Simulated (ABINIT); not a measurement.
**Geometry relaxation, with input and output: PdPt**

The run: geometry relaxation of PdPt (R-3m, 2 atoms in the cell). Method and program: Kohn-Sham DFT of a periodic cell, PBE, JTH PAW PBE v2.0, no spin polarisation (ABINIT 10.8.3).

The structure derives from a Materials Project entry. The input holds or restrains some coordinates.

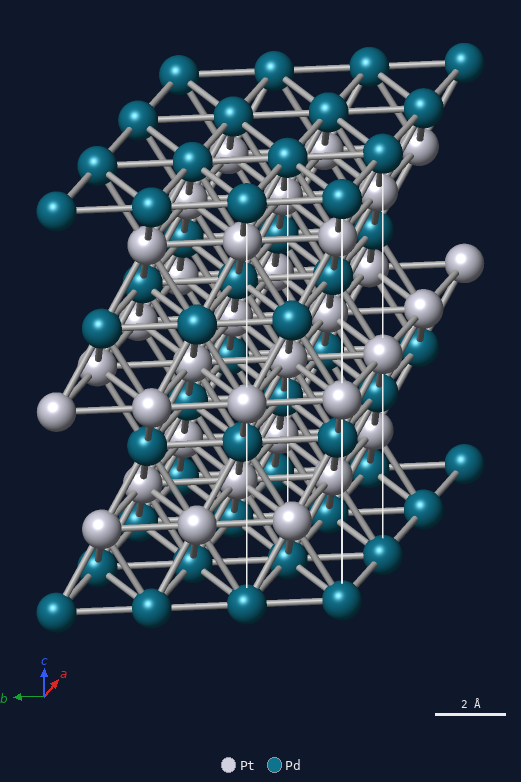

Figure 1. The input geometry (ball-and-stick view of the cell 3 times as large as that of the calculation, set on its symmetry axes, repeated 3 × 3 × 1, seen at an oblique angle). An atom can appear more than once, as a periodic image.

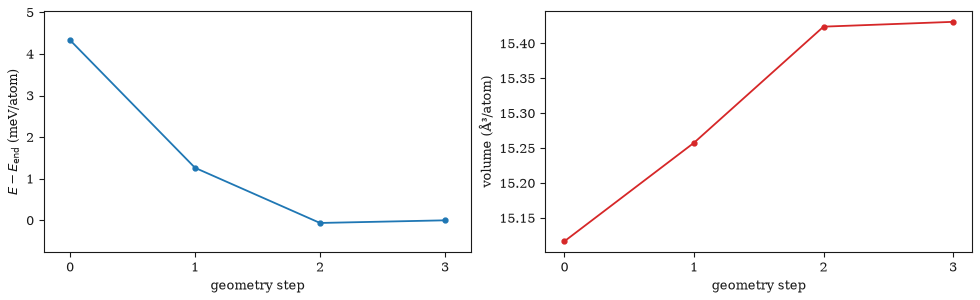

Figure 2. Progress of the restrained relaxation, step by step (steps are counted from 0).

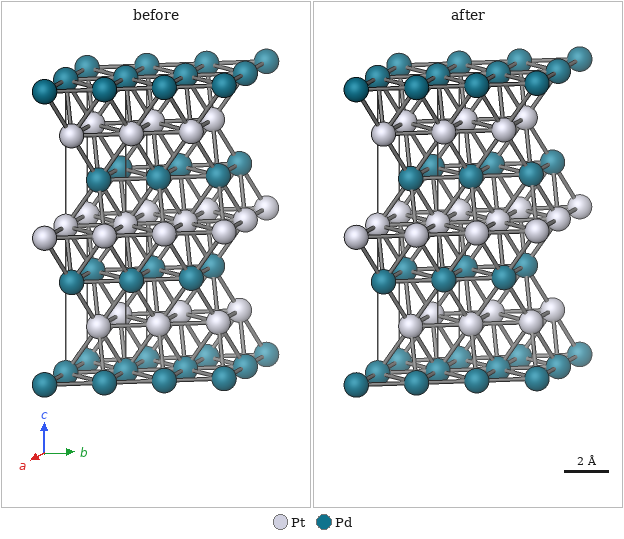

Figure 3. Before (left) and after (right) the restrained relaxation, at one scale (ball-and-stick view of the cell 3 times as large as that of the calculation, set on its symmetry axes, repeated 2 × 3 × 1, seen slightly off an axis). The atoms keep their places relative to the cell (all moves are under 0.005 Å). The drawn cell changes as follows: a = b 2.767 → 2.785 Å (+0.7 %), c 13.681 → 13.785 Å (+0.8 %); the volume changes by +2.1 %. Among the contacts that change: Pt1–Pd2 2.784 → 2.804 Å, Pd2–Pd2 2.767 → 2.785 Å, Pt1–Pt1 2.767 → 2.785 Å. The space group stays R-3m (No. 166). Over 3 geometry steps the energy falls by 4.3 meV per atom. All forces vanish by symmetry, so only the cell relaxes. (Atoms are counted from 1 in the order of the input.)

The input that produced these results follows, with the program's output.

### Input
```python
import json, os
import numpy as np
from ase.constraints import FixSymmetry
from ase.optimize import BFGS
from ase.filters import FrechetCellFilter
from ase.units import GPa
from ase.calculators.abinit import Abinit, AbinitProfile
from ase import Atoms

atoms = Atoms(['Pt', 'Pd'],
              cell=[[1.3834012978, 0.7987071117, 4.5603668681], [-1.3834012978, 0.7987071117, 4.5603668681], [0.0, -1.5974142234, 4.5603668681]],
              scaled_positions=[[0.5, 0.5, 0.5], [0.0, 0.0, 0.0]],
              pbc=True)

profile = AbinitProfile(command='abinit', pp_paths=[os.path.abspath('pseudos')])
params = dict(
    pps='pawxml', xc='PBE',
    chksymtnons=0,
    tolsym=1e-05,
    ecut=598.6505,
    pawecutdg=1197.301,
    pawxcdev=0,
    pawovlp=-1,
    kptopt=1,
    ngkpt=[7, 7, 7],
    nshiftk=1,
    shiftk=[0.0, 0.0, 0.0],
    ixc=11,
    nband=18,
    occopt=3,
    tsmear=0.05,
    nstep=100,
    tolvrs=1e-09,
    prtwf=0,
    prtden=0,
    ecutsm=0.5,
)

atoms.calc = Abinit(profile=profile, directory='run', **params)
atoms.set_constraint(FixSymmetry(atoms, symprec=1e-4))
opt = BFGS(FrechetCellFilter(atoms), trajectory='opt.traj')
converged = opt.run(fmax=0.03, steps=30)
print('converged', converged)
print('cell (A)', np.round(atoms.cell[:], 5).tolist())
energy = atoms.get_potential_energy()
forces = atoms.get_forces()
stress = atoms.get_stress()
print(f'energy {energy:.6f} eV')
print('forces (eV/A)')
print(np.round(forces, 5))
print('stress (GPa, Voigt, tension positive)', np.round(stress / GPa, 4))
json.dump(dict(energy=energy, forces=forces.tolist(), stress=stress.tolist(), cell=atoms.cell.tolist(), frac=atoms.get_scaled_positions(wrap=False).tolist()), open('results.json', 'w'))
```

### File abinit.in
```
chksymtnons 0
ecut 598.6505 eV
ecutsm 0.5
ixc 11
kptopt 1
natom 2
nband 18
ngkpt
7 7 7
nshiftk 1
nsppol 1
nstep 100
occopt 3
pawecutdg 1197.301 eV
pawovlp -1
pawxcdev 0
prtden 0
prtwf 0
shiftk
0.0 0.0 0.0
tolsym 1e-05
tolvrs 1e-09
tsmear 0.05 eV
#Definition of the unit cell
acell
1.00000000000000 1.00000000000000 1.00000000000000 Angstrom
rprim
1.39244112658728 0.80392625926587 4.59492184053014
-1.39244112658728 0.80392625926587 4.59492184053014
-0.00000000000000 -1.60785251853174 4.59492184053014
chkprim 0 # Allow non-primitive cells
#Definition of the atom types
ntypat 2
znucl 46 78
#Enumerate different atomic species
typat
 2 1
pseudos "./pseudos/Pd.GGA_PBE-JTH.xml,
./pseudos/Pt.GGA_PBE-JTH.xml"
#Definition of the atoms
xcart
-0.00000000000000 0.00000000000000 13.02471577234276
0.00000000000000 0.00000000000000 0.00000000000000
chkexit 1 # abinit.exit file in the running directory terminates after the current SCF
```

Launched with:
```bash
python run.py
```

### Output
```
Step          Energy          fmax
BFGS:    0    -4240.748594        0.454090
BFGS:    1    -4240.754732        0.256383
BFGS:    2    -4240.757384        0.031422
BFGS:    3    -4240.757257        0.020093
converged True
cell (A) [[1.39244, 0.80393, 4.59492], [-1.39244, 0.80393, 4.59492], [-0.0, -1.60785, 4.59492]]
energy -4240.757257 eV
forces (eV/A)
[[0. 0. 0.]
 [0. 0. 0.]]
stress (GPa, Voigt, tension positive) [ 0.1174  0.1174 -0.2086  0.      0.      0.    ]
```

### Trajectory as extended XYZ (Å, eV, eV/Å), 4 frames, from step=0 to step=3
```
2
Lattice="1.3834 0.7987 4.5604 -1.3834 0.7987 4.5604 0.0000 -1.5974 4.5604" Properties=species:S:1:pos:R:3:forces:R:3 step=0 energy=-4240.74859
Pt    0.0000    0.0000    6.8406    0.0000   0.0000   0.0000
Pd    0.0000    0.0000    0.0000    0.0000   0.0000   0.0000
2
Lattice="1.3876 0.8011 4.5752 -1.3876 0.8011 4.5752 0.0000 -1.6022 4.5752" Properties=species:S:1:pos:R:3:forces:R:3 step=1 energy=-4240.75473
Pt    0.0000    0.0000    6.8628    0.0000   0.0000   0.0000
Pd    0.0000    0.0000    0.0000    0.0000   0.0000   0.0000
2
Lattice="1.3924 0.8039 4.5934 -1.3924 0.8039 4.5934 0.0000 -1.6078 4.5934" Properties=species:S:1:pos:R:3:forces:R:3 step=2 energy=-4240.75738
Pt    0.0000    0.0000    6.8901    0.0000   0.0000   0.0000
Pd    0.0000    0.0000    0.0000    0.0000   0.0000   0.0000
2
Lattice="1.3924 0.8039 4.5949 -1.3924 0.8039 4.5949 0.0000 -1.6079 4.5949" Properties=species:S:1:pos:R:3:forces:R:3 step=3 energy=-4240.75726
Pt    0.0000    0.0000    6.8924    0.0000   0.0000   0.0000
Pd    0.0000    0.0000    0.0000    0.0000   0.0000   0.0000
```

### Key numbers

- outcome: converged under the restraints of the input
- space group (tolerance 0.01 Å): R-3m (166)
- electrons treated: 28
- free energy: −4240.7574 eV
- gap on the k-point mesh: none (metallic)
- pressure: −0.01 GPa
- final volume: 30.86 Å³
- largest force (length of the vector) at the end, held atoms and coordinates included: under 0.001 eV/Å
- final cell: a = 4.868 Å, b = 4.868 Å, c = 4.868 Å, α = 33.24°, β = 33.24°, γ = 33.24°
- hardware: 1 thread of Arm Neoverse V1, 24 GiB of memory available, shared host
- wall time: 11 min
- peak memory: 0.24 GiB

### Remarks

Spin–orbit coupling is left out, which matters for Pt.
